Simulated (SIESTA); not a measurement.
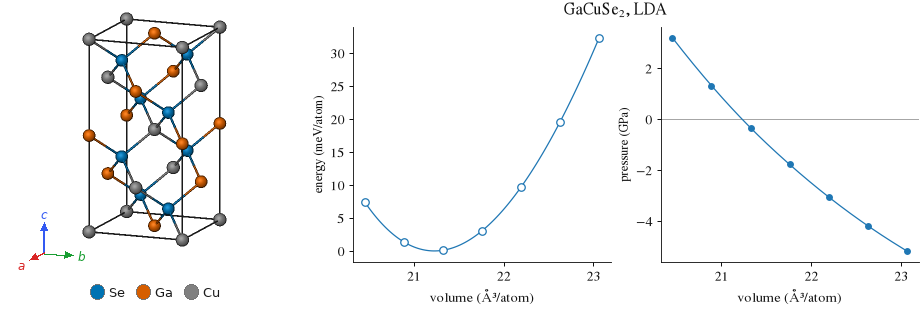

Computed with SIESTA 5.4.2: DFT in numerical atomic orbitals with pseudopotentials, no spin polarisation; energies at scaled volumes of the given cell, shape and fractions fixed, counted from the fit's minimum, third-order Birch-Murnaghan fit. Level: LDA.

- k mesh: 5×5×5
- occupations: Fermi–Dirac
- smearing width: 0.05 eV
- potentials: PseudoDojo 0.4 standard, converted to PSML, two zetas on semicore shells
- program settings: basis DZP, mesh cutoff 800 Ry

Cell as given: a = 6.796 Å, b = 6.796 Å, c = 6.796 Å, α = 131.16°, β = 131.16°, γ = 71.56°; 8 atoms.

Energy and pressure against volume for GaCuSe₂, space group I-42d (No. 122). The conventional cell is drawn beside the plot.

A third-order Birch–Murnaghan fit gives V0 = 21.23 Å³/atom, B0 = 77.6 GPa and B′ = 5.2. The energy is 7.43 meV/atom at volume 20.45 Å³/atom and 32.33 meV/atom at 23.06 Å³/atom; the lowest computed point is at volume 21.32 Å³/atom (0.10 meV/atom), in a single well. The pressure falls from 3.20 GPa at volume 20.45 Å³/atom to −5.18 GPa at 23.06 Å³/atom, and changes sign near 21.23 Å³/atom.

Caveats: mulliken charges of long orbitals; short basis over semicore shells; the atomic fractions, and in a volume scan the shape, are frozen while scaling, which makes layered, chain and framework solids too stiff.

Timing: a run of the LDA equation of state behind this (8 atoms in its input) took 24 min of wall time on one thread of Arm Neoverse V2. The host was shared with other jobs, which can slow a run.
